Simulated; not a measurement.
Run report: Ba, field-gradient calculation

System: Ba (Im-3m, 1 atom in the cell).
Method: DFT, PBEsol, PAW with the program's default frozen-core files, scalar-relativistic, no spin polarisation.

The structure derives from an entry of the Crystallography Open Database. Its volume is 1.04 times that of the source entry. It belongs to a series of runs on one base structure; here: volume scaled by 1.04, PAW files. Figures and captions count atoms from 1; the log counts them from 0 in places.

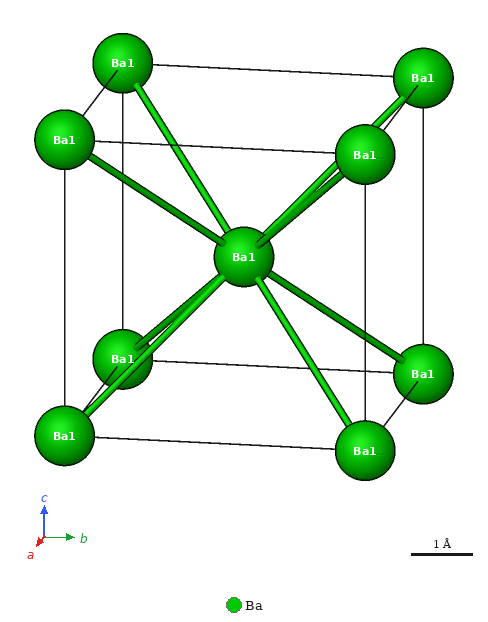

**Figure 1.** The structure as given in the input (ball-and-stick view of the cell 2 times as large as that of the calculation, set on its symmetry axes, seen slightly off an axis; atoms are numbered from 1 in the order of the input). Near neighbours in the crystal (not all of them lie inside the picture): Ba has 8 Ba at 4.39 Å.

## Key numbers

- outcome: converged
- space group (tolerance 0.01 Å): Im-3m (229)
- electrons treated: 10
- free energy: −5862.5939 eV
- Fermi energy: 5.483 eV
- pressure: −0.88 GPa
- field gradient V_zz (10²¹ V/m²): zero at all sites
- largest force (length of the vector): under 0.001 eV/Å
- hardware: 1 thread of Intel Xeon (Sapphire Rapids), 64 GiB of memory available, shared host
- wall time: 2.9 s
- peak memory: 0.44 GiB

Warnings of the run: the field gradients leave out spin–orbit coupling.

## Input file
```yaml
crystal:
  lattice:
    - [-2.5328985096, 2.5328985096, 2.5328985096]
    - [2.5328985096, -2.5328985096, 2.5328985096]
    - [2.5328985096, 2.5328985096, -2.5328985096]
  atoms:
    - { symbol: Ba, position: [0.0, 0.0, 0.0] }
kpoints:
  mp_grid: { grid: [10, 10, 10] }
scf:
  occupations: { method: fermi_dirac, width: 0.05 }
hamiltonian:
  xc: pbesol
  pseudopotentials: { kind: paw }
output:
  forces: true
  stress: true
  eigenvalues: true
  efg: { contact_densities: true }
  write_density: true
  write_potential: true
  elf: true
  volumetric_format: npy
```

Launched with:
```bash
dft run input.yaml --threads 1 --pin off --max-ram 3072MiB --backend cpu --events-out ev --progress --plain --runs-dir out
```

## Output
```
Ba: output.efg is read without spin–orbit coupling, which moves field gradients at and beside such atoms by some per cent and up to a factor of two; PAW files take it under magnetization.noncollinear and magnetization.spin_orbit
Engine: dft, x86_64-unknown-linux-gnu
Pseudopotentials: kind: paw
Pseudopotential: Ba, paw, valence charge 10, recommended cutoff 420 eV (normal), Ba.paw
Functional definition: PBEsol
  exchange = pbesol_x
  correlation = pbesol_c
Crystal: 1 atoms, lattice volume = 65.000 Å³
Basis set: ecut = 420 eV, 1253 PW (Γ), exchange–correlation on 60×60×60 points (8 copies of the dense FFT grid, shifted against one another)
Bands: 9, of which v1, the nominal top of the filled ones, is band 5 counted from 1 (4 counted from 0)
Symmetry: 48 space group operations
Space group: Im-3m (ITA 229), of the structure as read, at distance tolerance 4.0e-5 Å
k-points: 47 of 1000
Non-local potential: Ba, projectors of the file, l = 0: 3, l = 1: 2, l = 2: 2, l = 3: 2
PAW form: soft (Blöchl's): semilocal exchange-correlation on the pseudo side does not see the compensation charge
PAW frozen core: Ba, regenerated for the run's functional, and the local potential with it (the file was generated under x = pbe(κ = 0.804, μ = 0.2195149727645171), c = pbe(β = 0.06672455060314922))
PAW one-centre angular grid: Ba, 194 points (default); XC on 64 Gauss nodes
Initial density: superposition of atomic densities (neutral atoms: chi_scale 0, normalization atom), corrected by the library's trained network
Initial wavefunctions: pseudopotential atomic-orbital guess
Functional: x = pbesol(κ = 0.804, μ = 0.12345679012345678), c = pbesol(β = 0.046)
SCF iter   1: F=—  HF=-5862.593606 eV  |F-HF|=—  |Δ(HF+E_count)|=         —  Δρ=1.57e-3  dr2=1.40e-3  ethr=1.77e-3  ⟨swp⟩=7.9  Hψ=4251  notcnv=0
preconditioner: auto → Kerker (q_TF=auto, 1.997 Å⁻¹)  [metal: Δε(μ)=0.036 eV  Ē_g=2.743 eV  σ=0.050 eV  W_gap=0.18  n_scr=12 (ndim 8)  ℏωp=6.5 eV  f_vac=0.000  D(μ)=1.36/eV (n_scr^D=12)]
SCF iter   2: F=—  HF=-5862.593866 eV  |F-HF|=—  |Δ(HF+E_count)|=   2.60e-4  Δρ=9.72e-4  dr2=6.09e-4  ethr=1.40e-5  ⟨swp⟩=2.4  Hψ=965  notcnv=0
SCF iter   3: F=—  HF=-5862.593901 eV  |F-HF|=—  |Δ(HF+E_count)|=   3.48e-5  Δρ=1.39e-4  dr2=1.67e-5  ethr=6.09e-6  ⟨swp⟩=2.0  Hψ=477  notcnv=0
SCF iter   4: F=—  HF=-5862.593906 eV  |F-HF|=—  |Δ(HF+E_count)|=   4.80e-6  Δρ=4.00e-5  dr2=6.64e-7  ethr=1.67e-7  ⟨swp⟩=2.4  Hψ=627  notcnv=0
iter 5 did not close the SCF: its close was put off for the readings that it lacked (scf_convergence_deferred on its scf_iter line)
SCF iter   5: F=-5862.593906 eV  HF=-5862.593906 eV  |F-HF|=3.28e-8  |Δ(HF+E_count)|=   6.46e-7  Δρ=7.59e-6  dr2=3.76e-8  ethr=6.64e-9  ⟨swp⟩=2.8  Hψ=655  notcnv=0
SCF iter   6: F=-5862.593906 eV  HF=-5862.593906 eV  |F-HF|=7.47e-10  |Δ(HF+E_count)|=   3.49e-8  Δρ=1.37e-6  dr2=1.58e-9  ethr=3.76e-10  ⟨swp⟩=6.4  Hψ=2474  notcnv=0
SCF 1 converged in 6 iterations: F = -5862.593906 eV  dr2 = 1.58e-9
  greatest PAW one-centre occupation: 0.959 electrons in one spin orbital (limit 2), on the Ba atom at site 0 (counted from 0), in its partial waves of l = 0
```

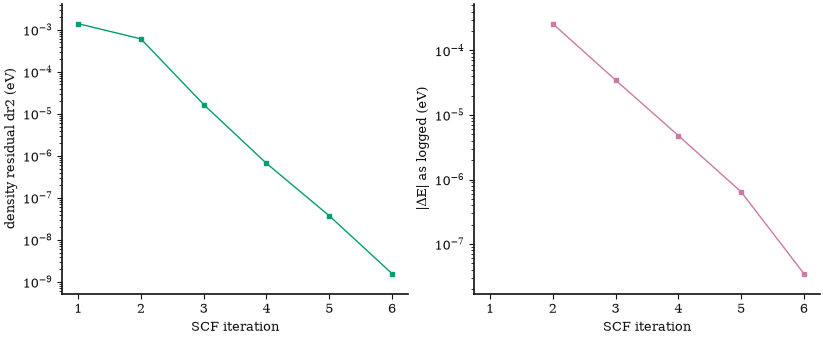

**Figure 2.** Convergence of the self-consistent field: density residual dr2 and size of the energy change against the SCF iteration. The residual falls at every step.

```
SCF converged after 6 iterations
Free energy (F): -5862.593906 eV
Harris-Foulkes:  -5862.593906 eV  (|F-HF|=7.47e-10)
Internal energy: -5862.582706 eV  (E = F + TS)
E sigma→0 (E₀):  -5862.588306 eV
Entropy (-TS):   -0.011201 eV (-11.201 meV/atom)
Fermi energy:    5.482878 eV
--- Per-component energies (eV) ---
  E_band       = -88.499623
  E_kinetic    = 166.055306
  E_local      = -386.249016  (includes V_loc(G=0)·N_el)
  E_nonlocal   = 58.380045
  E_hartree    = 121.603474
  E_xc         = -164.843888
  E_vxc        = -132.947644  (∫ρ·V_xc dr)
  E_paw        = -5140.449784  (= ΣΔE_a)
  E_vpaw       = -36.945541  (= ΣTr[D̂ρ^β])
  E_aug_tail   = -0.000002  (compensation charges beyond the density's cutoff)
  E_ewald      = -517.230273
  E_core_change = 0.151433  (= ΣΔE_core)
  E_smearing   = -0.011201  (= −TS)
  E_closure    = 0.000000  (closes the sum)
  Σ components = -5862.593906   (vs F -5862.593906, Δ=0.00e0)
--- Forces (eV/Å), atoms counted from 1 ---
  atom   1  Ba     0.00000000    -0.00000000     0.00000000
  max |Σ_I F_I| component: 4.44e-31 eV/Å
--- Stress (GPa, compression-positive) ---
       -0.877516       0.000000       0.000000
       -0.000000      -0.877516      -0.000000
        0.000000       0.000000      -0.877516
  P = ⅓ Tr σ = -0.8775 GPa (-8.775 kbar)
--- PAW observables at the nuclei: V_zz in 10²¹ V/m², potentials from the cell's mean, atoms counted from 1 ---
  atom   1  Ba V_zz =    -0.000000   η = 0.0000   by run symmetry: forbidden
            electrostatic potential = -9618.331965 V   contact ρ = 2062687.654675 e/Å³
--- Band table (eV; the first three rows and the last of 47) ---
  k-point 0: bands = ["-23.4131", "-8.3551", "-8.3551", "-8.3551", "2.7497", "7.2796", "7.2796", "7.2796", "8.6714"]
  k-point 1: bands = ["-23.4095", "-8.3979", "-8.3684", "-8.3553", "2.9295", "7.1281", "7.1828", "7.4538", "8.4207"]
  k-point 2: bands = ["-23.4001", "-8.5072", "-8.4029", "-8.3559", "3.4193", "6.8001", "6.8141", "7.9629", "8.3198"]
  k-point 46: bands = ["-23.3469", "-8.6486", "-8.6486", "-8.6486", "5.0069", "5.0069", "9.3800", "9.3800", "9.3800"]
```

## File rho_z.tsv
```
# z_ang	rho[e/angstrom^3]
# format = dft-planar-average/11
# lattice	-2.532898510	2.532898510	2.532898510
# lattice	2.532898510	-2.532898510	2.532898510
# lattice	2.532898510	2.532898510	-2.532898510
# sites	1
# site	56	0.000000000	0.000000000	0.000000000
0.000000	2.857162e-1
0.146237	2.852750e-1
0.292474	2.829467e-1
0.438711	2.757116e-1
0.584948	2.595045e-1
0.731185	2.319683e-1
0.877422	1.950774e-1
1.023659	1.548305e-1
1.169896	1.180080e-1
1.316133	8.891178e-2
1.462370	6.843189e-2
1.608607	5.516888e-2
1.754844	4.705499e-2
1.901081	4.236476e-2
2.047317	3.996463e-2
2.193554	3.923082e-2
2.339791	3.996463e-2
2.486028	4.236476e-2
2.632265	4.705499e-2
2.778502	5.516888e-2
2.924739	6.843189e-2
3.070976	8.891178e-2
3.217213	1.180080e-1
3.363450	1.548305e-1
3.509687	1.950774e-1
3.655924	2.319683e-1
3.802161	2.595045e-1
3.948398	2.757116e-1
4.094635	2.829467e-1
4.240872	2.852750e-1
```

## File v_z.tsv
```
# z_ang	v_es[eV]	v_tot[eV]
# format = dft-planar-average/11
# xc	pbesol
# density_cutoff_ev	1680
# datasets	Ba=:simpson_from_first_knot:soft:shift=-1146388
# lattice	-2.532898510	2.532898510	2.532898510
# lattice	2.532898510	-2.532898510	2.532898510
# lattice	2.532898510	2.532898510	-2.532898510
# sites	1
# site	56	0.000000000	0.000000000	0.000000000
0.000000	-2.562974e0	-1.209750e1
0.146237	-2.434903e0	-1.191995e1
0.292474	-2.055538e0	-1.139306e1
0.438711	-1.438510e0	-1.053620e1
0.584948	-6.052810e-1	-9.384532e0
0.731185	4.130830e-1	-7.990977e0
0.877422	1.568056e0	-6.431116e0
1.023659	2.782849e0	-4.806084e0
1.169896	3.949733e0	-3.239943e0
1.316133	4.953329e0	-1.862404e0
1.462370	5.721191e0	-7.674212e-1
1.608607	6.266264e0	3.619116e-2
1.754844	6.652560e0	6.045107e-1
1.901081	6.916715e0	9.755111e-1
2.047317	7.070833e0	1.171846e0
2.193554	7.121676e0	1.230074e0
2.339791	7.070833e0	1.171846e0
2.486028	6.916715e0	9.755111e-1
2.632265	6.652560e0	6.045107e-1
2.778502	6.266264e0	3.619116e-2
2.924739	5.721191e0	-7.674212e-1
3.070976	4.953329e0	-1.862404e0
3.217213	3.949733e0	-3.239943e0
3.363450	2.782849e0	-4.806084e0
3.509687	1.568056e0	-6.431116e0
3.655924	4.130830e-1	-7.990977e0
3.802161	-6.052810e-1	-9.384532e0
3.948398	-1.438510e0	-1.053620e1
4.094635	-2.055538e0	-1.139306e1
4.240872	-2.434903e0	-1.191995e1
```

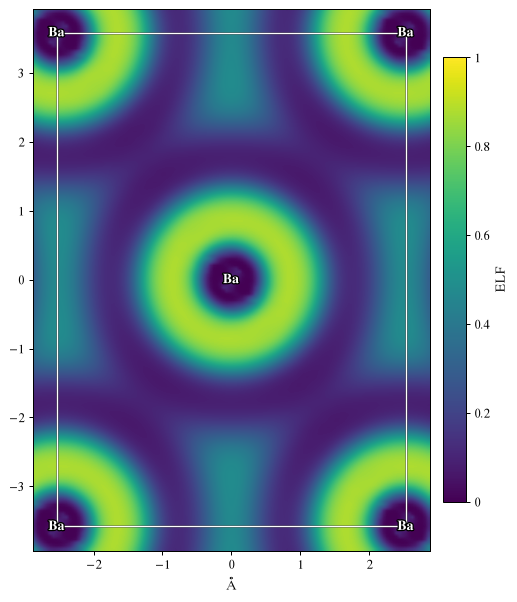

**Figure 3.** ELF on the (11̄0) plane of the conventional cell. Atoms in the plane: Ba. Ba–Ba (4.39 Å): the ELF is about 0.10 at the midpoint (no localised pair between them). The strong features right at Ba lie inside the PAW spheres (semicore, d or f shells) and say nothing about bonding. The plotted fields are those of the smooth pseudo-waves, so they aren't physical inside the PAW spheres.

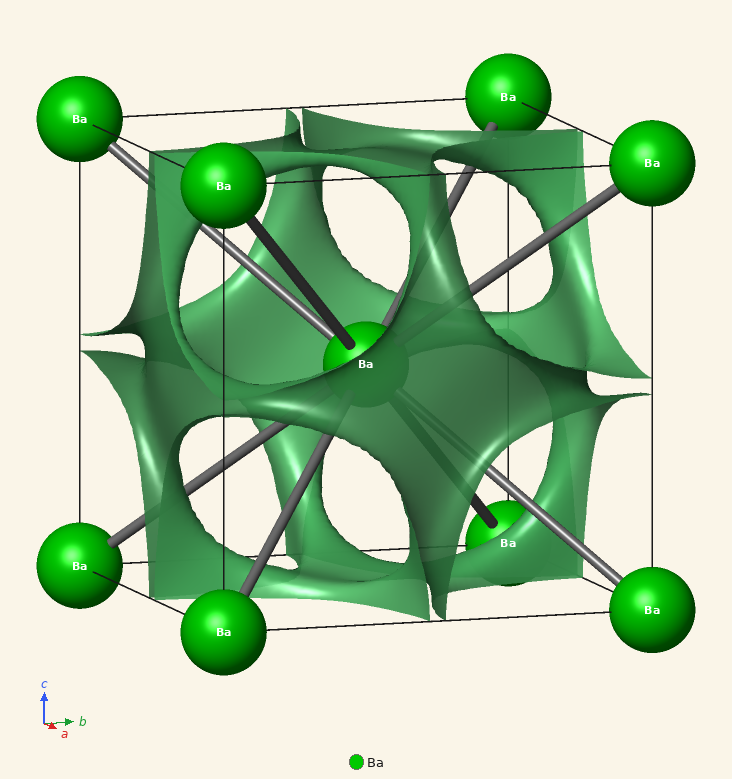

**Figure 4.** Isosurface of the ELF at 0.45 (green), seen slightly off an axis. Only the valence region is drawn (cores and ρ < 0.01 e/Å³ removed). Sticks mark near contacts. The outline is the cell set on symmetry axes. Along the contacts the grid gives the following. Ba–Ba (4.39 Å): the ELF is about 0.10 at the midpoint (no localised pair between them).
